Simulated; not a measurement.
**Single-point calculation, with input and output: AlCu3**

AlCu3 (4 atoms in the cell), computed with DFT r2SCAN, scalar-relativistic, plane waves, PAW, no spin polarisation.

The structure derives from a Materials Project entry. It belongs to a series of runs on one base structure; here: mode 10 (300.4 1/cm) frozen in, largest displacement -0.200 A. Figures and captions count atoms from 1; the log counts them from 0 in places.

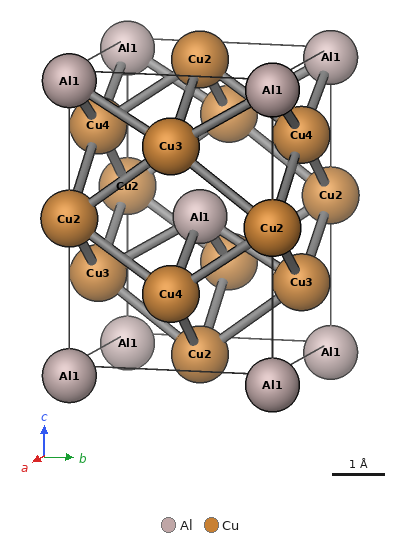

The structure as given in the input (ball-and-stick view of the cell 2 times as large as that of the calculation, set on its symmetry axes, seen slightly off an axis; atoms are numbered from 1 in the order of the input).

Results in brief

| quantity | value |
| --- | --- |
| outcome | converged |
| space group (tolerance 0.01 Å) | I4mm (107) |
| electrons treated | 60 |
| free energy | −20434.6299 eV |
| Fermi energy | 15.225 eV |
| gap on the k-point mesh | none (metallic) |
| pressure | 2.33 GPa |
| largest force (length of the vector) | 1.789 eV/Å |
| hardware | 2 threads of Intel Xeon @ 2.50GHz (Skylake/Cascade Lake), 189 GiB of memory available, shared host |
| wall time | 96 s (CPU time 3.1 min) |
| peak memory | 0.72 GiB |

Input file
```yaml
crystal:
  lattice:
    - [0.0, 2.8906715113, 2.8906715113]
    - [2.8906715113, 0.0, 2.8906715113]
    - [2.8906715113, 2.8906715113, 0.0]
  atoms:
    - { symbol: Al, position: [0.034594038, -0.034594038, -0.034594038] }
    - { symbol: Cu, position: [0.502022909, 0.497977091, 0.497977091] }
    - { symbol: Cu, position: [0.2416442566, 0.2583557434, 0.2583557434] }
    - { symbol: Cu, position: [0.7416442566, 0.7583557434, 0.7583557434] }
basis:
  ecutwfc: 500
kpoints:
  mp_grid: { grid: [14, 14, 14] }
hamiltonian:
  xc: r2scan
scf:
  occupations: { method: gaussian, width: 0.15 }
output:
  forces: true
  stress: true
  eigenvalues: true
  write_density: true
  write_potential: true
  elf: true
  volumetric_format: npy
```

Launch command:
```bash
dft run input.yaml --threads 2 --pin off --max-ram 5120MiB --backend cpu --events-out ev --progress --plain --runs-dir out
```

Log
```
Engine: dft, x86_64-unknown-linux-gnu
Pseudopotentials: kind: paw
Pseudopotential: Al, paw, valence charge 3, recommended cutoff 500 eV (meta_gga), Al.paw
Pseudopotential: Cu, paw, valence charge 19, recommended cutoff 500 eV (meta_gga), Cu.paw
Functional definition: r2SCAN
  parameter k0 = 0.174
  parameter k1 = 0.065
  parameter a1 = 4.9479
  exchange = r2scan_x(k0 = k0, k1 = k1, a1 = a1)
  correlation = r2scan_c
Crystal: 4 atoms, lattice volume = 48.309 Å³
Basis set: ecut = 500 eV, 1243 PW (Γ), exchange–correlation on 120×120×120 points (64 copies of the dense FFT grid, shifted against one another)
Bands: 36, of which v1, the nominal top of the filled ones, is band 30 counted from 1 (29 counted from 0)
Symmetry: 8 space group operations
Space group: I4mm (ITA 107), of the structure as read, at distance tolerance 3.6e-5 Å
k-points: 244 of 2744 (time reversal used)
Non-local potential: Al, projectors of the file, l = 0: 2, l = 1: 2, l = 2: 1
Non-local potential: Cu, projectors of the file, l = 0: 3, l = 1: 2, l = 2: 3, l = 3: 1
PAW form: soft (Blöchl's): semilocal exchange-correlation on the pseudo side does not see the compensation charge
PAW frozen core: Al, regenerated for the run's functional (the file was generated under x = pbe(κ = 0.804, μ = 0.2195149727645171), c = pbe(β = 0.06672455060314922))
PAW frozen core: Cu, regenerated for the run's functional (the file was generated under x = pbe(κ = 0.804, μ = 0.2195149727645171), c = pbe(β = 0.06672455060314922))
PAW one-centre angular grid: Al, 302 points (default); XC on 160 Gauss nodes
PAW one-centre angular grid: Cu, 590 points (default); XC on 160 Gauss nodes
Initial density: superposition of atomic densities (neutral atoms: chi_scale 0, normalization atom), corrected by the library's trained network
Initial wavefunctions: pseudopotential atomic-orbital guess
Functional: x = r2scan, c = r2scan; τ floored in thin density (d = 2e-4 eV/Å³)
SCF iter   1: F=—  HF=-20434.691998 eV  |F-HF|=—  |Δ(HF+E_count)|=         —  Δρ=3.74e-2  dr2=4.09e-1  dr2_τ=8.45e-3  ethr=1.77e-3  ⟨swp⟩=5.0  Hψ=29994  notcnv=0  defer=11
preconditioner: auto → Kerker (q_TF=auto, 2.829 Å⁻¹)  [metal: Δε(μ)=0.036 eV  Ē_g=9.579 eV  σ=0.150 eV  W_gap=0.13  n_scr=14 (ndim 8)  ℏωp=32.1 eV  f_vac=0.000  D(μ)=1.01/eV (n_scr^D=8)]
SCF iter   2: F=—  HF=-20434.667017 eV  |F-HF|=—  |Δ(HF+E_count)|=   2.50e-2  Δρ=1.39e-2  dr2=3.77e-2  dr2_τ=3.52e-3  ethr=6.81e-4  ⟨swp⟩=2.0  Hψ=15892  notcnv=0  defer=325
SCF iter   3: F=—  HF=-20434.636261 eV  |F-HF|=—  |Δ(HF+E_count)|=   3.08e-2  Δρ=7.94e-3  dr2=2.58e-2  dr2_τ=1.14e-4  ethr=6.29e-5  ⟨swp⟩=2.0  Hψ=16649  notcnv=0  defer=325
SCF iter   4: F=—  HF=-20434.629913 eV  |F-HF|=—  |Δ(HF+E_count)|=   6.35e-3  Δρ=2.58e-3  dr2=2.58e-3  dr2_τ=2.92e-5  ethr=4.30e-5  ⟨swp⟩=1.5  Hψ=11233  notcnv=0  defer=324
SCF iter   5: F=—  HF=-20434.629661 eV  |F-HF|=—  |Δ(HF+E_count)|=   2.51e-4  Δρ=1.74e-3  dr2=8.94e-4  dr2_τ=9.81e-6  ethr=4.29e-6  ⟨swp⟩=2.0  Hψ=12483  notcnv=0  defer=324
SCF iter   6: F=—  HF=-20434.629964 eV  |F-HF|=—  |Δ(HF+E_count)|=   3.03e-4  Δρ=5.76e-4  dr2=1.72e-4  dr2_τ=1.64e-6  ethr=1.49e-6  ⟨swp⟩=2.0  Hψ=12285  notcnv=0  defer=324
SCF iter   7: F=—  HF=-20434.629939 eV  |F-HF|=—  |Δ(HF+E_count)|=   2.51e-5  Δρ=2.00e-4  dr2=2.27e-5  dr2_τ=1.89e-7  ethr=2.86e-7  ⟨swp⟩=2.0  Hψ=12871  notcnv=0  defer=323
SCF iter   8: F=—  HF=-20434.629921 eV  |F-HF|=—  |Δ(HF+E_count)|=   1.81e-5  Δρ=4.40e-5  dr2=7.12e-7  dr2_τ=9.38e-9  ethr=3.78e-8  ⟨swp⟩=2.0  Hψ=12232  notcnv=0  defer=323
SCF iter   9: F=-20434.629921 eV  HF=-20434.629921 eV  |F-HF|=3.33e-9  |Δ(HF+E_count)|=   1.20e-7  Δρ=6.71e-6  dr2=1.51e-8  dr2_τ=2.28e-10  ethr=1.67e-10  ⟨swp⟩=9.3  Hψ=59903  notcnv=0
SCF 1 converged in 9 iterations: F = -20434.629921 eV  dr2 = 1.51e-8
  greatest PAW one-centre occupation: 1.000 electrons in one spin orbital (limit 2), on the Cu atom at site 1 (counted from 0), in its partial waves of l = 0
```

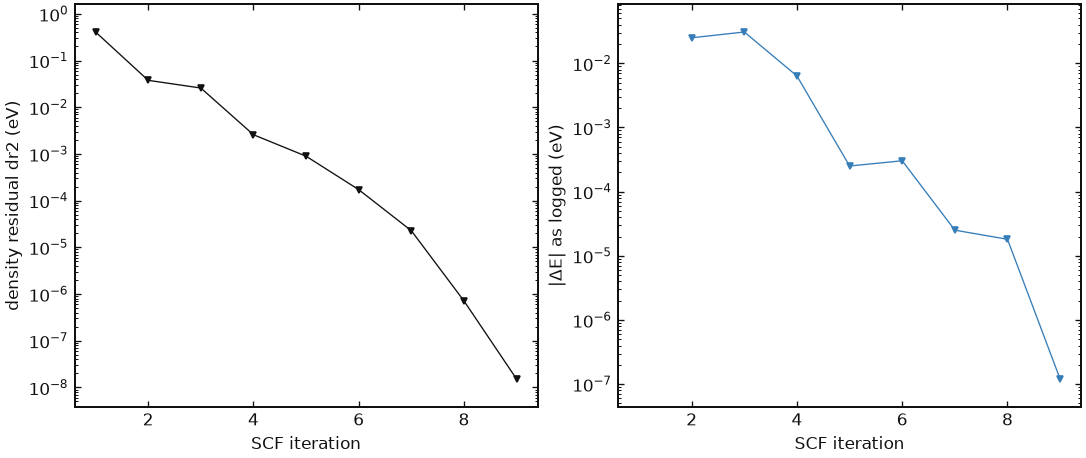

Convergence of the self-consistent field: density residual dr2 and size of the energy change against the SCF iteration. The residual falls at every step.

```
SCF converged after 9 iterations
Free energy (F): -20434.629921 eV
Harris-Foulkes:  -20434.629921 eV  (|F-HF|=3.33e-9)
Internal energy: -20434.617970 eV  (E = F + TS)
E sigma→0 (E₀):  -20434.623945 eV
Entropy (-TS):   -0.011951 eV (-2.988 meV/atom)
Fermi energy:    15.225389 eV
--- Per-component energies (eV) ---
  E_band       = -1238.158949
  E_kinetic    = 924.838189
  E_local      = -13944.004868  (includes V_loc(G=0)·N_el)
  E_nonlocal   = 1192.640514
  E_hartree    = 6220.327246
  E_xc         = -290.194302
  E_vxc        = -409.011149  (∫ρ·V_xc dr)
  E_paw        = -5505.018051  (= ΣΔE_a)
  E_vpaw       = -1472.157736  (= ΣTr[D̂ρ^β])
  E_aug_tail   = 0.000432  (compensation charges beyond the density's cutoff)
  E_vtau       = 28.870180  (kinetic-family band-sum trace: ∫τ·v_τ [+ j·A + Jᵃ·Aᵃ] dr)
  E_ewald      = -9032.243698
  E_core_change = -0.963432  (= ΣΔE_core)
  E_smearing   = -0.011951  (= −TS)
  E_closure    = -0.000000  (closes the sum)
  Σ components = -20434.629921   (vs F -20434.629921, Δ=0.00e0)
--- Forces (eV/Å), atoms counted from 1 ---
  atom   1  Al     1.78931059     0.00000000     0.00000000
  atom   2  Cu     0.22009277     0.00000000     0.00000000
  atom   3  Cu    -1.00467547     0.00000000     0.00000000
  atom   4  Cu    -1.00467547     0.00000000    -0.00000000
  max |Σ_I F_I| component: 5.24e-5 eV/Å
--- Stress (GPa, compression-positive) ---
        1.172964      -0.000000       0.000000
       -0.000000       2.901488       0.000000
        0.000000       0.000000       2.901488
  P = ⅓ Tr σ = 2.3253 GPa (23.253 kbar)
--- Band table (eV; the first three rows and the last of 244) ---
  k-point 0: bands = ["-101.9103", "-101.9079", "-101.5679", "-57.7875", "-57.7875", "-57.7224", "-57.7137", "-57.6790", "-57.6790", "-57.3933", "-57.3819", "-57.3819", "4.0643", "10.1327", "10.2697", "10.3963", "10.3963", "10.5331", "11.2830", "11.2830", "11.2924", "12.2770", "12.3102", "12.3102", "12.4645", "12.4939", "12.5911", "12.6138", "18.6764", "18.6764", "19.1224", "19.4539", "19.9035", "19.9035", "21.1854", "22.2188"]
  k-point 1: bands = ["-101.9103", "-101.9079", "-101.5679", "-57.7875", "-57.7875", "-57.7223", "-57.7137", "-57.6790", "-57.6790", "-57.3933", "-57.3820", "-57.3819", "4.1384", "10.1300", "10.2506", "10.3802", "10.4471", "10.5543", "11.2758", "11.2787", "11.2929", "12.2145", "12.2602", "12.2740", "12.4972", "12.5177", "12.5866", "12.6083", "17.7953", "18.4935", "18.7333", "19.6065", "20.1433", "20.3573", "21.5274", "22.0128"]
  k-point 2: bands = ["-101.9102", "-101.9080", "-101.5679", "-57.7876", "-57.7876", "-57.7222", "-57.7139", "-57.6791", "-57.6789", "-57.3933", "-57.3820", "-57.3818", "4.3595", "10.1186", "10.2356", "10.3263", "10.5528", "10.6240", "11.2563", "11.2577", "11.2798", "12.0759", "12.1585", "12.1662", "12.5413", "12.5484", "12.5877", "12.5995", "16.4254", "18.1794", "18.3064", "19.6699", "20.4271", "20.5787", "21.6854", "21.7977"]
  k-point 243: bands = ["-101.9090", "-101.9089", "-101.5681", "-57.7955", "-57.7796", "-57.7209", "-57.7171", "-57.6874", "-57.6700", "-57.3914", "-57.3831", "-57.3821", "8.3031", "8.9911", "9.3687", "9.7684", "11.0699", "11.0817", "11.1574", "11.2955", "11.3549", "11.4350", "11.8666", "12.0399", "12.5135", "12.5805", "12.7393", "12.7757", "12.9176", "13.1102", "13.1397", "20.2463", "20.2523", "21.9715", "22.1836", "26.8495"]
```

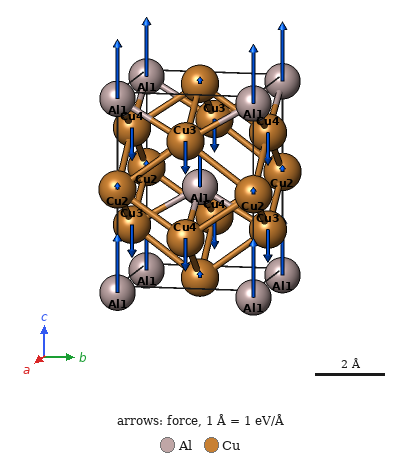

Forces on the atoms as blue arrows (ball-and-stick view of the cell 2 times as large as that of the calculation, set on its symmetry axes, seen slightly off an axis; atoms are numbered from 1 in the order of the input). The largest act on Al1 (1.79 eV/Å); Cu3, Cu4 (1.00 eV/Å). The geometry is not a stationary point of this energy.

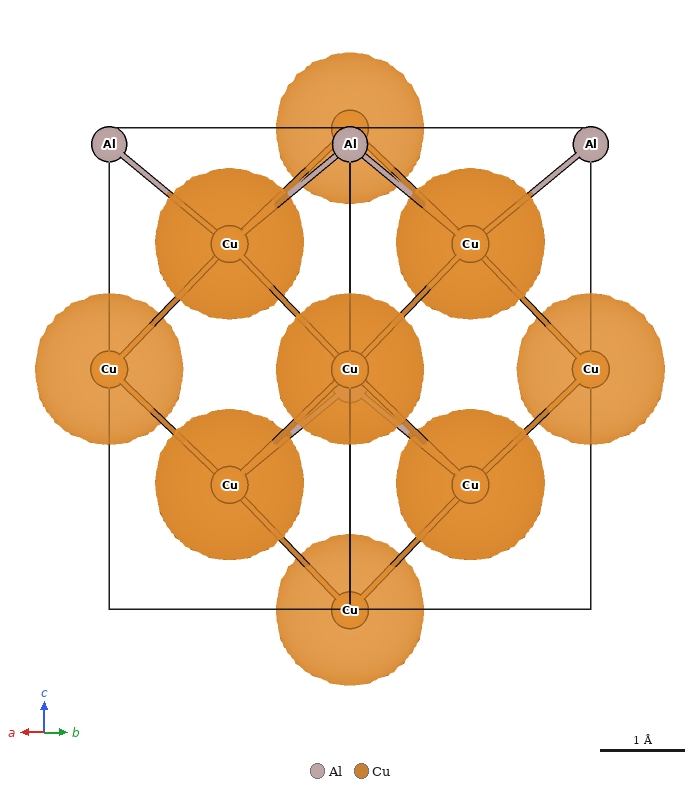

Isosurface of the valence charge density (pseudo) at 0.6 e/Å³ (orange), seen along [110]. Sticks mark near contacts. The outline is the cell set on symmetry axes. At this value the density breaks into separate islands; it holds about 85 % of the electrons treated as valence (semicore included). It is pinched off along the Al–Cu (2.37 Å), Cu–Cu (2.47 Å) and Cu–Cu (2.54 Å) contacts. On the grid the lowest density along these lines, outside the cores, is 0.28 e/Å³ (Al–Cu, 2.37 Å), 0.31 e/Å³ (Cu–Cu, 2.47 Å) and 0.27 e/Å³ (Cu–Cu, 2.54 Å). In a PAW calculation such maps are meaningful between the atoms, not at the nuclei.

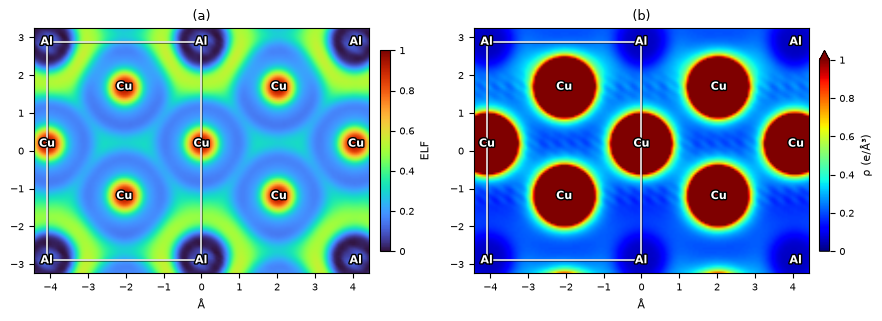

(a) electron localisation function; (b) valence electron density on the (010) plane of the conventional cell. Atoms in the plane: Al and Cu. Al–Cu (2.37 Å): the density is about 0.35 e/Å³ at the midpoint; the ELF is about 0.45 at the midpoint, which marks nearly free electrons, as in a simple metal. Cu–Cu (2.47 Å): ρ is about 0.31 e/Å³ halfway; the ELF is about 0.20 at the midpoint (no localised pair between them). Cu–Cu (2.54 Å): ρ at the midpoint is about 0.27 e/Å³; the ELF is about 0.25 at the midpoint; no localised pair between them. Away from the nuclei the density in this plane falls to 0.15 e/Å³ at its lowest. The strong features right at Cu lie inside the PAW spheres (semicore, d or f shells) and say nothing about bonding.
